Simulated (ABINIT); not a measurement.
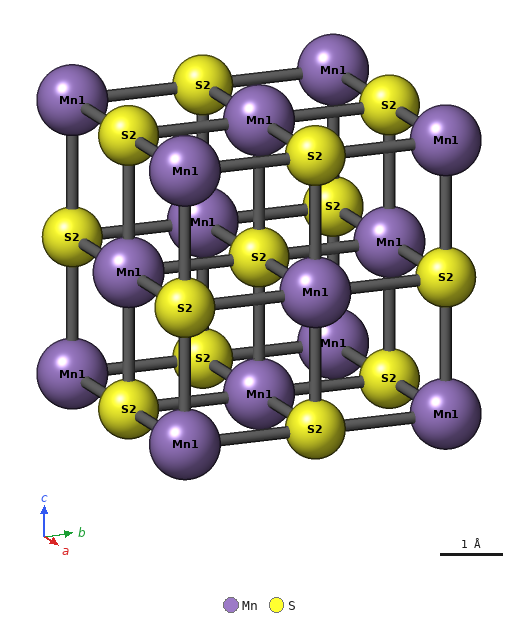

**Figure 1.** The structure as given in the input (ball-and-stick view of the cell 4 times as large as that of the calculation, set on its symmetry axes, seen slightly off an axis; atoms are numbered from 1 in the order of the input). An atom can appear more than once, as a periodic image. Near neighbours in the periodic cell (some may lie outside the picture): Mn has 6 S at 2.29 Å; S has 6 Mn at 2.29 Å.

# Elastic calculation of MnS (part 1 of 4)

The run: elastic calculation of MnS (Fm-3m, 2 atoms in the cell). Method and program: Kohn-Sham DFT of a periodic cell, LDA, PseudoDojo NC SR LDA v0.4 stringent, spin-polarised (ABINIT 10.8.3).

The structure derives from an entry of the Crystallography Open Database.

## The input
```
# Datasets
ndtset 2

# Pseudopotentials
pp_dirpath "./"
pseudos "Mn.upf, S.upf"

# Structure
acell 3.2398505303 3.2398505303 3.2398505303 Angstrom
rprim
     0.0000000000     0.7071067812     0.7071067812
     0.7071067812     0.0000000000     0.7071067812
     0.7071067812     0.7071067812     0.0000000000
ntypat 2
znucl 25 16
natom 2
typat 1 2
chkprim 0
chksymtnons 0
tolsym 1.0e-6
xred
            0.0            0.0            0.0
            1/2            1/2            1/2

# Plane-wave basis
ecut 65.0
ecutsm 0.5

# k points
ngkpt 4 4 4
nshiftk 4
shiftk
     0.5000000000     0.5000000000     0.5000000000
     0.5000000000     0.0000000000     0.0000000000
     0.0000000000     0.5000000000     0.0000000000
     0.0000000000     0.0000000000     0.5000000000

# Exchange and correlation
ixc 7

# Bands and occupations
nband 20
occopt 3
tsmear 0.05 eV

# Spin
nsppol 2
spinat
     0.0000000000     0.0000000000     4.0000000000
     0.0000000000     0.0000000000     0.0000000000

# SCF cycle
nstep 80

# Output
prteig 0
prtebands 0
prtwf 0
prtden 0
prtpot 0

# Dataset 1: ground state
kptopt1 1
tolvrs1 1.0e-15
prtwf1 1
tolwfr1 1.0e-14
nbdbuf1 4
nline1 6

# Dataset 2: response at q = 0 to atomic displacements, strain
rfphon2 1
rfstrs2 3
rfatpol2 1 2
rfdir2 1 1 1
getwfk2 1
kptopt2 2
nqpt2 1
qpt2 0.0 0.0 0.0
tolvrs2 1.0e-8
```

## File mrgddb.in
```
merged_DDB
MnS
2
runo_DS1_DDB
runo_DS2_DDB
```

## File anaddb.abi
```
ddb_filepath "merged_DDB"
output_file "anaddb.abo"
outdata_prefix "ana"
asr 1
chneut 0
dipdip 0
dieflag 0
enunit 0
elaflag 3
instrflag 1
eivec 1
nph1l 1
qph1l 0.0 0.0 0.0 1.0
```

Launch command:
```bash
mpirun --bind-to none -np 4 abinit run.abi > log 2>&1
mrgddb < mrgddb.in > mrgddb.log 2>&1
anaddb anaddb.abi > anaddb.log 2>&1
```

## Output
```
.Version 10.8.3 of ABINIT
 DATASET    1 : space group Fm -3 m (#225); Bravais cF (face-center cubic)
================================================================================
 Values of the parameters that define the memory need for DATASET  1.
     intxc =       0    ionmov =       0      iscf =       7    lmnmax =       6
     lnmax =       6     mgfft =      48  mpssoang =       3    mqgrid =    3001
     natom =       2  nloc_mem =       1    nspden =       2   nspinor =       1
    nsppol =       2      nsym =      48    n1xccc =    2501    ntypat =       2
    occopt =       3   xclevel =       1
       mpw =        4070          nfft =      110592          nkpt =          10
================================================================================
================================================================================

 DATASET    2 : space group Fm -3 m (#225); Bravais cF (face-center cubic)
================================================================================
 Values of the parameters that define the memory need for DATASET  2 (RF).
     intxc =       0      iscf =       7    lmnmax =       6     lnmax =       6
     mgfft =      48  mpssoang =       3    mqgrid =    3001     natom =       2
  nloc_mem =       1    nspden =       2   nspinor =       1    nsppol =       2
      nsym =      48    n1xccc =    2501    ntypat =       2    occopt =       3
   xclevel =       1
      nfft =      110592          nkpt =         128
================================================================================
================================================================================

--------------------------------------------------------------------------------
------------- Echo of variables that govern the present computation ------------
--------------------------------------------------------------------------------
 -outvars: echo values of preprocessed input variables --------
            acell      6.1224301911E+00  6.1224301911E+00  6.1224301911E+00 Bohr
              amu      5.49380500E+01  3.20660000E+01
          chkprim           0
      chksymtnons           0
             ecut      6.50000000E+01 Hartree
           ecutsm      5.00000000E-01 Hartree
           getwfk1          0
           getwfk2          1
              ixc           7
           jdtset        1    2
                       outvar_i_n : Printing only first  50 k-points.
           kptopt1          1
           kptopt2          2
         kptrlatt        4   -4    4     -4    4    4     -4   -4    4
          kptrlen      3.46336952E+01
            natom           2
            nband1         20
            nband2         20
           nbdbuf1          4
           nbdbuf2          2
           ndtset           2
            ngfft          48      48      48
             nkpt1         10
             nkpt2        128
            nline1          6
            nline2          4
             nqpt1          0
             nqpt2          1
           nspden           2
           nsppol           2
            nstep          80
             nsym          48
           ntypat           2
                       prtocc : prtvol=0, do not print more k-points.
                       1.000000  1.000000  1.000000  1.000000  1.000000  1.000000
                       1.000000  1.000000  1.000000  1.000000  1.000000  0.000000
                       0.000000  0.000000  0.000000  0.000000  0.000000  0.000000
                       0.000000  0.000000
                       1.000000  1.000000  1.000000  1.000000  1.000000  1.000000
                       1.000000  1.000000  1.000000  1.000000  1.000000  0.000000
                       0.000000  0.000000  0.000000  0.000000  0.000000  0.000000
                       0.000000  0.000000
                       1.000000  1.000000  1.000000  1.000000  1.000000  1.000000
                       1.000000  1.000000  1.000000  1.000000  1.000000  0.000000
                       0.000000  0.000000  0.000000  0.000000  0.000000  0.000000
                       0.000000  0.000000
                       1.000000  1.000000  1.000000  1.000000  1.000000  1.000000
                       1.000000  1.000000  1.000000  1.000000  1.000000  0.000000
                       0.000000  0.000000  0.000000  0.000000  0.000000  0.000000
                       0.000000  0.000000
                       1.000000  1.000000  1.000000  1.000000  1.000000  1.000000
                       1.000000  1.000000  1.000000  1.000000  1.000000  0.000000
                       0.000000  0.000000  0.000000  0.000000  0.000000  0.000000
                       0.000000  0.000000
                       1.000000  1.000000  1.000000  1.000000  1.000000  1.000000
                       1.000000  1.000000  1.000000  1.000000  1.000000  0.000000
                       0.000000  0.000000  0.000000  0.000000  0.000000  0.000000
                       0.000000  0.000000
                       1.000000  1.000000  1.000000  1.000000  1.000000  1.000000
                       1.000000  1.000000  1.000000  1.000000  1.000000  0.000000
                       0.000000  0.000000  0.000000  0.000000  0.000000  0.000000
                       0.000000  0.000000
                       1.000000  1.000000  1.000000  1.000000  1.000000  1.000000
                       1.000000  1.000000  1.000000  1.000000  1.000000  0.000000
                       0.000000  0.000000  0.000000  0.000000  0.000000  0.000000
                       0.000000  0.000000
                       1.000000  1.000000  1.000000  1.000000  1.000000  1.000000
                       1.000000  1.000000  1.000000  1.000000  1.000000  0.000000
                       0.000000  0.000000  0.000000  0.000000  0.000000  0.000000
                       0.000000  0.000000
                       1.000000  1.000000  1.000000  1.000000  1.000000  1.000000
                       1.000000  1.000000  1.000000  1.000000  1.000000  0.000000
                       0.000000  0.000000  0.000000  0.000000  0.000000  0.000000
                       0.000000  0.000000
                       1.000000  1.000000  1.000000  1.000000  1.000000  1.000000
                       1.000000  1.000000  1.000000  1.000000  1.000000  0.000000
                       0.000000  0.000000  0.000000  0.000000  0.000000  0.000000
                       0.000000  0.000000
                       1.000000  1.000000  1.000000  1.000000  1.000000  1.000000
                       1.000000  1.000000  1.000000  1.000000  1.000000  0.000000
                       0.000000  0.000000  0.000000  0.000000  0.000000  0.000000
                       0.000000  0.000000
                       1.000000  1.000000  1.000000  1.000000  1.000000  1.000000
                       1.000000  1.000000  1.000000  1.000000  1.000000  0.000000
                       0.000000  0.000000  0.000000  0.000000  0.000000  0.000000
                       0.000000  0.000000
                       1.000000  1.000000  1.000000  1.000000  1.000000  1.000000
                       1.000000  1.000000  1.000000  1.000000  1.000000  0.000000
                       0.000000  0.000000  0.000000  0.000000  0.000000  0.000000
                       0.000000  0.000000
                       1.000000  1.000000  1.000000  1.000000  1.000000  1.000000
                       1.000000  1.000000  1.000000  1.000000  1.000000  0.000000
                       0.000000  0.000000  0.000000  0.000000  0.000000  0.000000
                       0.000000  0.000000
                       1.000000  1.000000  1.000000  1.000000  1.000000  1.000000
                       1.000000  1.000000  1.000000  1.000000  1.000000  0.000000
                       0.000000  0.000000  0.000000  0.000000  0.000000  0.000000
                       0.000000  0.000000
                       1.000000  1.000000  1.000000  1.000000  1.000000  1.000000
                       1.000000  1.000000  1.000000  1.000000  1.000000  0.000000
                       0.000000  0.000000  0.000000  0.000000  0.000000  0.000000
                       0.000000  0.000000
                       1.000000  1.000000  1.000000  1.000000  1.000000  1.000000
                       1.000000  1.000000  1.000000  1.000000  1.000000  0.000000
                       0.000000  0.000000  0.000000  0.000000  0.000000  0.000000
                       0.000000  0.000000
                       1.000000  1.000000  1.000000  1.000000  1.000000  1.000000
                       1.000000  1.000000  1.000000  1.000000  1.000000  0.000000
                       0.000000  0.000000  0.000000  0.000000  0.000000  0.000000
                       0.000000  0.000000
                       1.000000  1.000000  1.000000  1.000000  1.000000  1.000000
                       1.000000  1.000000  1.000000  1.000000  1.000000  0.000000
                       0.000000  0.000000  0.000000  0.000000  0.000000  0.000000
                       0.000000  0.000000
                       1.000000  1.000000  1.000000  1.000000  1.000000  1.000000
                       1.000000  1.000000  1.000000  1.000000  1.000000  0.000000
                       0.000000  0.000000  0.000000  0.000000  0.000000  0.000000
                       0.000000  0.000000
                       1.000000  1.000000  1.000000  1.000000  1.000000  1.000000
                       1.000000  1.000000  1.000000  1.000000  1.000000  0.000000
                       0.000000  0.000000  0.000000  0.000000  0.000000  0.000000
                       0.000000  0.000000
                       1.000000  1.000000  1.000000  1.000000  1.000000  1.000000
                       1.000000  1.000000  1.000000  1.000000  1.000000  0.000000
                       0.000000  0.000000  0.000000  0.000000  0.000000  0.000000
                       0.000000  0.000000
                       1.000000  1.000000  1.000000  1.000000  1.000000  1.000000
                       1.000000  1.000000  1.000000  1.000000  1.000000  0.000000
                       0.000000  0.000000  0.000000  0.000000  0.000000  0.000000
                       0.000000  0.000000
                       1.000000  1.000000  1.000000  1.000000  1.000000  1.000000
                       1.000000  1.000000  1.000000  1.000000  1.000000  0.000000
                       0.000000  0.000000  0.000000  0.000000  0.000000  0.000000
                       0.000000  0.000000
                       1.000000  1.000000  1.000000  1.000000  1.000000  1.000000
                       1.000000  1.000000  1.000000  1.000000  1.000000  0.000000
                       0.000000  0.000000  0.000000  0.000000  0.000000  0.000000
                       0.000000  0.000000
                       1.000000  1.000000  1.000000  1.000000  1.000000  1.000000
                       1.000000  1.000000  1.000000  1.000000  1.000000  0.000000
                       0.000000  0.000000  0.000000  0.000000  0.000000  0.000000
                       0.000000  0.000000
                       1.000000  1.000000  1.000000  1.000000  1.000000  1.000000
                       1.000000  1.000000  1.000000  1.000000  1.000000  0.000000
                       0.000000  0.000000  0.000000  0.000000  0.000000  0.000000
                       0.000000  0.000000
                       1.000000  1.000000  1.000000  1.000000  1.000000  1.000000
                       1.000000  1.000000  1.000000  1.000000  1.000000  0.000000
                       0.000000  0.000000  0.000000  0.000000  0.000000  0.000000
                       0.000000  0.000000
                       1.000000  1.000000  1.000000  1.000000  1.000000  1.000000
                       1.000000  1.000000  1.000000  1.000000  1.000000  0.000000
                       0.000000  0.000000  0.000000  0.000000  0.000000  0.000000
                       0.000000  0.000000
                       1.000000  1.000000  1.000000  1.000000  1.000000  1.000000
                       1.000000  1.000000  1.000000  1.000000  1.000000  0.000000
                       0.000000  0.000000  0.000000  0.000000  0.000000  0.000000
                       0.000000  0.000000
                       1.000000  1.000000  1.000000  1.000000  1.000000  1.000000
                       1.000000  1.000000  1.000000  1.000000  1.000000  0.000000
                       0.000000  0.000000  0.000000  0.000000  0.000000  0.000000
                       0.000000  0.000000
                       1.000000  1.000000  1.000000  1.000000  1.000000  1.000000
                       1.000000  1.000000  1.000000  1.000000  1.000000  0.000000
                       0.000000  0.000000  0.000000  0.000000  0.000000  0.000000
                       0.000000  0.000000
                       1.000000  1.000000  1.000000  1.000000  1.000000  1.000000
                       1.000000  1.000000  1.000000  1.000000  1.000000  0.000000
                       0.000000  0.000000  0.000000  0.000000  0.000000  0.000000
                       0.000000  0.000000
                       1.000000  1.000000  1.000000  1.000000  1.000000  1.000000
                       1.000000  1.000000  1.000000  1.000000  1.000000  0.000000
                       0.000000  0.000000  0.000000  0.000000  0.000000  0.000000
                       0.000000  0.000000
                       1.000000  1.000000  1.000000  1.000000  1.000000  1.000000
                       1.000000  1.000000  1.000000  1.000000  1.000000  0.000000
                       0.000000  0.000000  0.000000  0.000000  0.000000  0.000000
                       0.000000  0.000000
                       1.000000  1.000000  1.000000  1.000000  1.000000  1.000000
                       1.000000  1.000000  1.000000  1.000000  1.000000  0.000000
                       0.000000  0.000000  0.000000  0.000000  0.000000  0.000000
                       0.000000  0.000000
                       1.000000  1.000000  1.000000  1.000000  1.000000  1.000000
                       1.000000  1.000000  1.000000  1.000000  1.000000  0.000000
                       0.000000  0.000000  0.000000  0.000000  0.000000  0.000000
                       0.000000  0.000000
                       1.000000  1.000000  1.000000  1.000000  1.000000  1.000000
                       1.000000  1.000000  1.000000  1.000000  1.000000  0.000000
                       0.000000  0.000000  0.000000  0.000000  0.000000  0.000000
                       0.000000  0.000000
                       1.000000  1.000000  1.000000  1.000000  1.000000  1.000000
                       1.000000  1.000000  1.000000  1.000000  1.000000  0.000000
                       0.000000  0.000000  0.000000  0.000000  0.000000  0.000000
                       0.000000  0.000000
                       1.000000  1.000000  1.000000  1.000000  1.000000  1.000000
                       1.000000  1.000000  1.000000  1.000000  1.000000  0.000000
                       0.000000  0.000000  0.000000  0.000000  0.000000  0.000000
                       0.000000  0.000000
                       1.000000  1.000000  1.000000  1.000000  1.000000  1.000000
                       1.000000  1.000000  1.000000  1.000000  1.000000  0.000000
                       0.000000  0.000000  0.000000  0.000000  0.000000  0.000000
                       0.000000  0.000000
                       1.000000  1.000000  1.000000  1.000000  1.000000  1.000000
                       1.000000  1.000000  1.000000  1.000000  1.000000  0.000000
                       0.000000  0.000000  0.000000  0.000000  0.000000  0.000000
                       0.000000  0.000000
                       1.000000  1.000000  1.000000  1.000000  1.000000  1.000000
                       1.000000  1.000000  1.000000  1.000000  1.000000  0.000000
                       0.000000  0.000000  0.000000  0.000000  0.000000  0.000000
                       0.000000  0.000000
                       1.000000  1.000000  1.000000  1.000000  1.000000  1.000000
                       1.000000  1.000000  1.000000  1.000000  1.000000  0.000000
                       0.000000  0.000000  0.000000  0.000000  0.000000  0.000000
                       0.000000  0.000000
                       1.000000  1.000000  1.000000  1.000000  1.000000  1.000000
                       1.000000  1.000000  1.000000  1.000000  1.000000  0.000000
                       0.000000  0.000000  0.000000  0.000000  0.000000  0.000000
                       0.000000  0.000000
                       1.000000  1.000000  1.000000  1.000000  1.000000  1.000000
                       1.000000  1.000000  1.000000  1.000000  1.000000  0.000000
                       0.000000  0.000000  0.000000  0.000000  0.000000  0.000000
                       0.000000  0.000000
                       1.000000  1.000000  1.000000  1.000000  1.000000  1.000000
                       1.000000  1.000000  1.000000  1.000000  1.000000  0.000000
                       0.000000  0.000000  0.000000  0.000000  0.000000  0.000000
                       0.000000  0.000000
                       1.000000  1.000000  1.000000  1.000000  1.000000  1.000000
                       1.000000  1.000000  1.000000  1.000000  1.000000  0.000000
                       0.000000  0.000000  0.000000  0.000000  0.000000  0.000000
                       0.000000  0.000000
                       1.000000  1.000000  1.000000  1.000000  1.000000  1.000000
                       1.000000  1.000000  1.000000  1.000000  1.000000  0.000000
                       0.000000  0.000000  0.000000  0.000000  0.000000  0.000000
                       0.000000  0.000000
                       prtocc : prtvol=0, do not print more k-points.
           occopt           3
        optdriver1          0
        optdriver2          1
           prtden           0
        prtebands           0
           prteig           0
            prtwf1          1
            prtwf2          0
           rfphon1          0
           rfphon2          1
```

The LDA elastic-constant run behind this (2 atoms in its input) took 7.1 min of wall time on 4 MPI ranks of Arm Neoverse V2. The host was shared with other jobs, which can slow a run.
